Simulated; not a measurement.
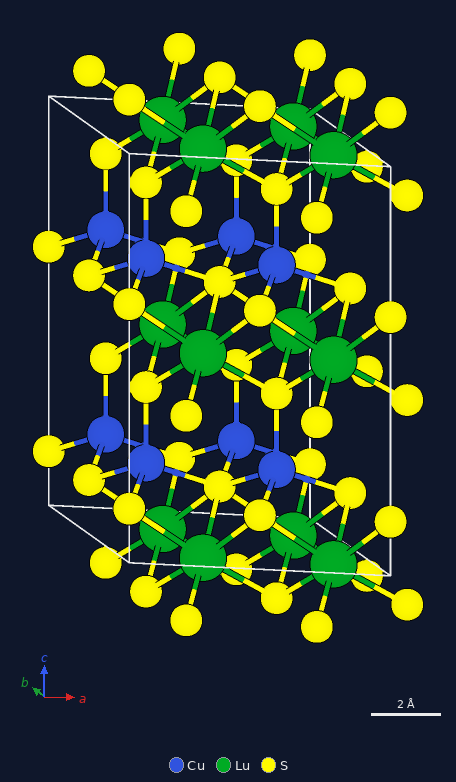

**Figure 1.** The structure (ball-and-stick view of the cell of the calculation, seen slightly off an axis; bonded neighbours outside the cell are drawn too).

Run report: LuCuS2, single-point calculation (part 1 of 2)

LuCuS2 (P3m1, 32 atoms in the cell), computed with DFT PBE+U, scalar-relativistic, plane waves, PAW, Ueff = 2.5 eV on Cu d; Ueff = 5 eV on S p, no spin polarisation.

The structure derives from a Materials Project entry. It belongs to a series of runs on one base structure; here: the perfect crystal in a cell of 32 atoms.

### The input
```yaml
crystal:
  lattice:
    - [3.9145000137, -6.7801129217, 0.0]
    - [3.9145000239, 6.7801129158, 0.0]
    - [0.0, 0.0, 12.287803223]
  atoms:
    - { symbol: Cu, position: [0.6666666667, 0.3333333333, 0.2020612634] }
    - { symbol: Cu, position: [0.6666666667, 0.3333333333, 0.7020612634] }
    - { symbol: Cu, position: [0.1666666667, 0.3333333333, 0.2020612634] }
    - { symbol: Cu, position: [0.1666666667, 0.3333333333, 0.7020612634] }
    - { symbol: Cu, position: [0.6666666667, 0.8333333333, 0.2020612634] }
    - { symbol: Cu, position: [0.6666666667, 0.8333333333, 0.7020612634] }
    - { symbol: Cu, position: [0.1666666667, 0.8333333333, 0.2020612634] }
    - { symbol: Cu, position: [0.1666666667, 0.8333333333, 0.7020612634] }
    - { symbol: Lu, position: [0.3333333333, 0.1666666667, 0.499402828] }
    - { symbol: Lu, position: [0.3333333333, 0.1666666667, 0.999402828] }
    - { symbol: Lu, position: [0.8333333333, 0.1666666667, 0.499402828] }
    - { symbol: Lu, position: [0.8333333333, 0.1666666667, 0.999402828] }
    - { symbol: Lu, position: [0.3333333333, 0.6666666667, 0.499402828] }
    - { symbol: Lu, position: [0.3333333333, 0.6666666667, 0.999402828] }
    - { symbol: Lu, position: [0.8333333333, 0.6666666667, 0.499402828] }
    - { symbol: Lu, position: [0.8333333333, 0.6666666667, 0.999402828] }
    - { symbol: S, position: [0.6666666667, 0.3333333333, 0.3879748859] }
    - { symbol: S, position: [0.6666666667, 0.3333333333, 0.8879748859] }
    - { symbol: S, position: [0.1666666667, 0.3333333333, 0.3879748859] }
    - { symbol: S, position: [0.1666666667, 0.3333333333, 0.8879748859] }
    - { symbol: S, position: [0.6666666667, 0.8333333333, 0.3879748859] }
    - { symbol: S, position: [0.6666666667, 0.8333333333, 0.8879748859] }
    - { symbol: S, position: [0.1666666667, 0.8333333333, 0.3879748859] }
    - { symbol: S, position: [0.1666666667, 0.8333333333, 0.8879748859] }
    - { symbol: S, position: [0.5, 0.5, 0.1320610227] }
    - { symbol: S, position: [0.5, 0.5, 0.6320610227] }
    - { symbol: S, position: [0.0, 0.5, 0.1320610227] }
    - { symbol: S, position: [0.0, 0.5, 0.6320610227] }
    - { symbol: S, position: [0.5, 0.0, 0.1320610227] }
    - { symbol: S, position: [0.5, 0.0, 0.6320610227] }
    - { symbol: S, position: [0.0, 0.0, 0.1320610227] }
    - { symbol: S, position: [0.0, 0.0, 0.6320610227] }
basis:
  ecutwfc: 420
  xc_grid: 2
kpoints:
  mp_grid: { grid: [2, 2, 2], shift: [0.0, 0.0, 0.0] }
hamiltonian:
  xc: pbe
  hubbard:
    sites: [{ species: Cu, l: d, u_eff: 2.5 }, { species: S, l: p, u_eff: 5.0 }]
scf:
  occupations: { method: gaussian, width: 0.02 }
output:
  forces: true
  stress: true
  eigenvalues: true
```

Hardware: 8 threads of Intel Xeon (Granite Rapids), 64 GiB of memory available, shared host.

Launched with:
```bash
dft run input.yaml --threads 8 --pin off --max-ram 14336MiB --backend cpu --events-out ev --progress --plain --runs-dir out
```

### Log
```
Cu: projections on atomic orbitals take those of the free atom [Ne] 3s2 3p6 3d10 4s1, of charge +0.00 (hamiltonian.pseudopotentials.projection_atoms); the dataset's partial waves leave at most 2.0e-6 of an orbital's norm unspanned inside its sphere
Lu: projections on atomic orbitals take those of the free atom [Kr 4d10] 4f14 5s2 5p6 5d1 6s2, of charge +0.00 (hamiltonian.pseudopotentials.projection_atoms); the dataset's partial waves leave at most 5.1e-5 of an orbital's norm unspanned inside its sphere
S: projections on atomic orbitals take those of the free atom [Ne] 3s2 3p4, of charge +0.00 (hamiltonian.pseudopotentials.projection_atoms); the dataset's partial waves leave at most 1.6e-7 of an orbital's norm unspanned inside its sphere
Engine: dft, x86_64-unknown-linux-gnu
Pseudopotentials: kind: paw
Pseudopotential: Cu, paw, valence charge 19, recommended cutoff 420 eV (normal), Cu.paw
Pseudopotential: Lu, paw, valence charge 25, recommended cutoff 420 eV (normal), Lu.paw
Pseudopotential: S, paw, valence charge 6, recommended cutoff 420 eV (normal), S.paw
Functional definition: PBE
  parameter kappa = 0.804
  parameter beta = 0.06672455060314922
  exchange = pbe_x(kappa = kappa, mu = beta*pi^2/3)
  correlation = pbe_c(beta = beta)
Crystal: 32 atoms, lattice volume = 652.255 Å³
Basis set: ecut = 420 eV, 12767 PW (Γ), exchange–correlation on 108×108×180 points (8 copies of the dense FFT grid, shifted against one another)
Bands: 269, of which v1, the nominal top of the filled ones, is band 224 counted from 1 (223 counted from 0)
Symmetry: 48 space group operations
Space group: P3m1 (ITA 156), of the structure as read, at distance tolerance 8.7e-5 Å
k-points: 4 of 8
Non-local potential: Cu, projectors of the file, l = 0: 3, l = 1: 2, l = 2: 3, l = 3: 1
Non-local potential: Lu, projectors of the file, l = 0: 3, l = 1: 2, l = 2: 2, l = 3: 3
Non-local potential: S, projectors of the file, l = 0: 2, l = 1: 2, l = 2: 2
PAW form: soft (Blöchl's): semilocal exchange-correlation on the pseudo side does not see the compensation charge
PAW one-centre angular grid: Cu, 590 points (default); XC on 64 Gauss nodes
PAW one-centre angular grid: Lu, 590 points (default); XC on 64 Gauss nodes
PAW one-centre angular grid: S, 110 points (default); XC on 64 Gauss nodes
Initial density: superposition of atomic densities (chi_scale 0.1, normalization cell, long waves of neutral atoms under a Hubbard term (reshape's long-wave potential 0.07 eV rms, cloud 2.92 Å wide))
Initial wavefunctions: pseudopotential atomic-orbital guess
Functional: x = pbe(κ = 0.804, μ = 0.2195149727645171), c = pbe(β = 0.06672455060314922)
SCF iter   1: F=—  HF=-185325.269023 eV  |F-HF|=—  |Δ(HF+E_count)|=         —  Δρ=2.59e-1  dr2=5.23e2  ethr=3.10e-3  ⟨swp⟩=5.2  Hψ=4590  notcnv=0  defer=31
preconditioner: auto → LDOS  [insulator: Δε(μ)=0.065 eV  Ē_g=8.616 eV  σ=0.020 eV  W_gap=0.66  n_scr=184 (ndim 8)  ℏωp=26.0 eV  f_vac=0.034  D(μ)=19.29/eV (n_scr^D=134)  ε∞_Penn≈10.1  β→1.0]
SCF iter   2: F=—  HF=-185467.143289 eV  |F-HF|=—  |Δ(HF+E_count)|=    1.42e2  Δρ=3.55e-1  dr2=2.93e2  ethr=3.10e-3  ⟨swp⟩=4.8  Hψ=3112  notcnv=0  defer=151
preconditioner: auto → Resta (q_TF=auto, 2.563 Å⁻¹)  ε∞=5.7  [insulator: Δε(μ)=3.041 eV  Ē_g=12.867 eV  σ=0.020 eV  W_gap=1.00  n_scr=184 (ndim 8)  ℏωp=27.9 eV  f_vac=0.059  D(μ)=0.00/eV (n_scr^D=0)  ε∞_Penn≈5.7  β→0.5]
SCF iter   3: F=—  HF=-185330.525343 eV  |F-HF|=—  |Δ(HF+E_count)|=    1.37e2  Δρ=2.04e-1  dr2=1.05e2  ethr=3.10e-3  ⟨swp⟩=3.5  Hψ=3367  notcnv=0  defer=160
SCF iter   4: F=—  HF=-185298.430510 eV  |F-HF|=—  |Δ(HF+E_count)|=    3.21e1  Δρ=1.74e-2  dr2=1.86e0  ethr=3.10e-3  ⟨swp⟩=4.2  Hψ=2829  notcnv=0  defer=156
SCF iter   5: F=—  HF=-185299.850416 eV  |F-HF|=—  |Δ(HF+E_count)|=    1.42e0  Δρ=2.96e-2  dr2=3.79e0  ethr=4.16e-4  ⟨swp⟩=4.2  Hψ=3026  notcnv=0  defer=160
SCF iter   6: F=—  HF=-185299.098062 eV  |F-HF|=—  |Δ(HF+E_count)|=   7.52e-1  Δρ=1.94e-2  dr2=1.95e0  ethr=4.16e-4  ⟨swp⟩=3.0  Hψ=2293  notcnv=0  defer=160
SCF iter   7: F=—  HF=-185298.755513 eV  |F-HF|=—  |Δ(HF+E_count)|=   3.43e-1  Δρ=3.55e-3  dr2=6.59e-2  ethr=4.16e-4  ⟨swp⟩=2.2  Hψ=1977  notcnv=0  defer=160
SCF iter   8: F=—  HF=-185298.771444 eV  |F-HF|=—  |Δ(HF+E_count)|=   1.59e-2  Δρ=3.80e-3  dr2=6.07e-2  ethr=1.47e-5  ⟨swp⟩=4.0  Hψ=2100  notcnv=0  defer=160
SCF iter   9: F=—  HF=-185298.761911 eV  |F-HF|=—  |Δ(HF+E_count)|=   9.53e-3  Δρ=1.99e-4  dr2=5.23e-4  ethr=1.35e-5  ⟨swp⟩=2.0  Hψ=1417  notcnv=0  defer=160
SCF iter  10: F=—  HF=-185298.762452 eV  |F-HF|=—  |Δ(HF+E_count)|=   5.41e-4  Δρ=1.17e-4  dr2=8.62e-5  ethr=1.17e-7  ⟨swp⟩=3.0  Hψ=2742  notcnv=0  defer=160
SCF iter  11: F=—  HF=-185298.763090 eV  |F-HF|=—  |Δ(HF+E_count)|=   6.37e-4  Δρ=6.50e-5  dr2=1.86e-5  ethr=1.92e-8  ⟨swp⟩=2.5  Hψ=1811  notcnv=0  defer=160
SCF iter  12: F=—  HF=-185298.763095 eV  |F-HF|=—  |Δ(HF+E_count)|=   5.03e-6  Δρ=2.84e-5  dr2=3.58e-6  ethr=4.15e-9  ⟨swp⟩=2.0  Hψ=1812  notcnv=0  defer=160
SCF iter  13: F=—  HF=-185298.763094 eV  |F-HF|=—  |Δ(HF+E_count)|=   8.60e-8  Δρ=3.88e-6  dr2=1.05e-7  ethr=7.99e-10  ⟨swp⟩=2.0  Hψ=1799  notcnv=0  defer=160
SCF iter  14: F=-185298.763094 eV  HF=-185298.763094 eV  |F-HF|=2.98e-8  |Δ(HF+E_count)|=   5.38e-8  Δρ=7.80e-7  dr2=5.54e-9  ethr=2.23e-11  ⟨swp⟩=18.8  Hψ=9323  notcnv=0
SCF 1 converged in 14 iterations: F = -185298.763094 eV  dr2 = 5.54e-9
  greatest PAW one-centre occupation: 1.000 electrons in one spin orbital (limit 2), on the Cu atom at site 7 (counted from 0), in its partial waves of l = 0
```

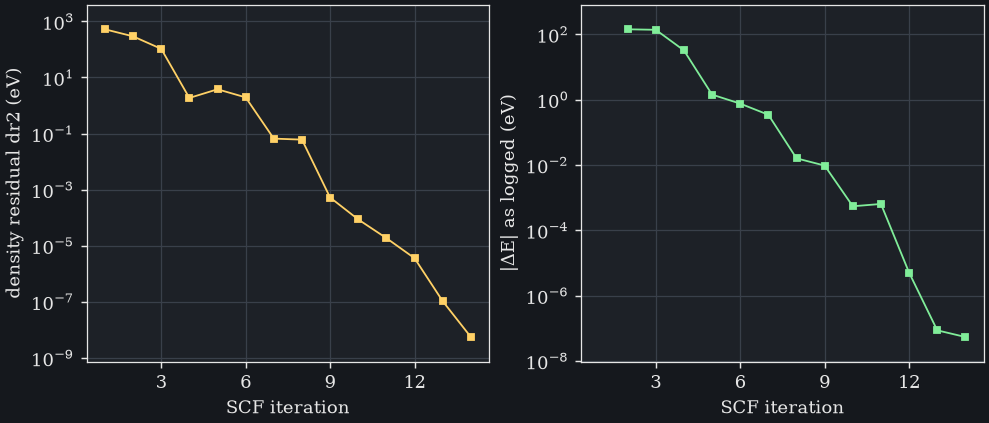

**Figure 2.** Convergence of the self-consistent field: density residual dr2 and size of the energy change against the SCF iteration. The residual comes down, with one marked jump up, by a factor of about 2, at step 5.

```
SCF converged after 14 iterations
Free energy (F): -185298.763094 eV
Harris-Foulkes:  -185298.763094 eV  (|F-HF|=2.98e-8)
Internal energy: -185298.763094 eV  (E = F + TS)
E sigma→0 (E₀):  -185298.763094 eV
Fermi energy:    10.021346 eV
--- Per-component energies (eV) ---
  E_band       = -4483.850215
  E_kinetic    = 7489.773970
  E_local      = -106300.929057  (includes V_loc(G=0)·N_el)
  E_nonlocal   = 8278.846090
  E_hartree    = 45847.673836
  E_xc         = -4021.979004
  E_vxc        = -4397.174107  (∫ρ·V_xc dr)
  E_hubbard    = 35.019265  (on-site DFT+U / exact-exchange correction)
  E_vhub       = -228.167331  (the Hubbard potential's part of the band-sum identity)
  E_paw        = -81985.966160  (= ΣΔE_a)
  E_vpaw       = -1021.550349  (= ΣTr[D̂ρ^β])
  E_aug_tail   = 0.002639  (compensation charges beyond the density's cutoff)
  E_ewald      = -54641.204672
  E_smearing   = -0.000000  (= −TS)
  E_closure    = -0.000000  (closes the sum)
  Σ components = -185298.763094   (vs F -185298.763094, Δ=0.00e0)
--- Forces (eV/Å), atoms counted from 1 ---
  atom   1  Cu     0.00000000     0.00000000     0.00973378
  atom   2  Cu     0.00000000     0.00000000     0.00973378
  atom   3  Cu     0.00000000    -0.00000000     0.00973378
  atom   4  Cu     0.00000000    -0.00000000     0.00973378
  atom   5  Cu     0.00000000     0.00000000     0.00973378
  atom   6  Cu     0.00000000     0.00000000     0.00973378
  atom   7  Cu     0.00000000     0.00000000     0.00973378
  atom   8  Cu     0.00000000    -0.00000000     0.00973378
  atom   9  Lu    -0.00000000    -0.00000000     0.01570623
  atom  10  Lu    -0.00000000    -0.00000000     0.01570623
  atom  11  Lu    -0.00000000    -0.00000000     0.01570623
  atom  12  Lu    -0.00000000     0.00000000     0.01570623
  atom  13  Lu    -0.00000000    -0.00000000     0.01570623
  atom  14  Lu    -0.00000000    -0.00000000     0.01570623
  atom  15  Lu    -0.00000000    -0.00000000     0.01570623
  atom  16  Lu     0.00000000    -0.00000000     0.01570623
  atom  17  S     -0.00000000     0.00000000    -0.00655425
  atom  18  S     -0.00000000    -0.00000000    -0.00655425
  atom  19  S      0.00000000     0.00000000    -0.00655425
  atom  20  S     -0.00000000    -0.00000000    -0.00655425
  atom  21  S     -0.00000000     0.00000000    -0.00655425
  atom  22  S     -0.00000000    -0.00000000    -0.00655425
  atom  23  S     -0.00000000     0.00000000    -0.00655425
  atom  24  S     -0.00000000    -0.00000000    -0.00655425
  atom  25  S     -0.00000000     0.00000000    -0.01888317
  atom  26  S      0.00000000    -0.00000000    -0.01888317
  atom  27  S      0.00000000    -0.00000000    -0.01888317
  atom  28  S     -0.00000000    -0.00000000    -0.01888317
  atom  29  S     -0.00000000    -0.00000000    -0.01888317
  atom  30  S     -0.00000000    -0.00000000    -0.01888317
  atom  31  S      0.00000000    -0.00000000    -0.01888317
  atom  32  S      0.00000000    -0.00000000    -0.01888317
  max |Σ_I F_I| component: 2.07e-5 eV/Å
--- Stress (GPa, compression-positive) ---
        0.103318       0.000000      -0.000000
        0.000000       0.103318       0.000000
        0.000000       0.000000       0.001314
  P = ⅓ Tr σ = 0.0693 GPa (0.693 kbar)
--- Band table (eV) ---
```

Timing: the PBE+U single point behind this (32 atoms in its input) needed 8 s of wall time on 8 threads of Intel Xeon 6975P-C (Granite Rapids). The machine was shared, and the program was a development build.
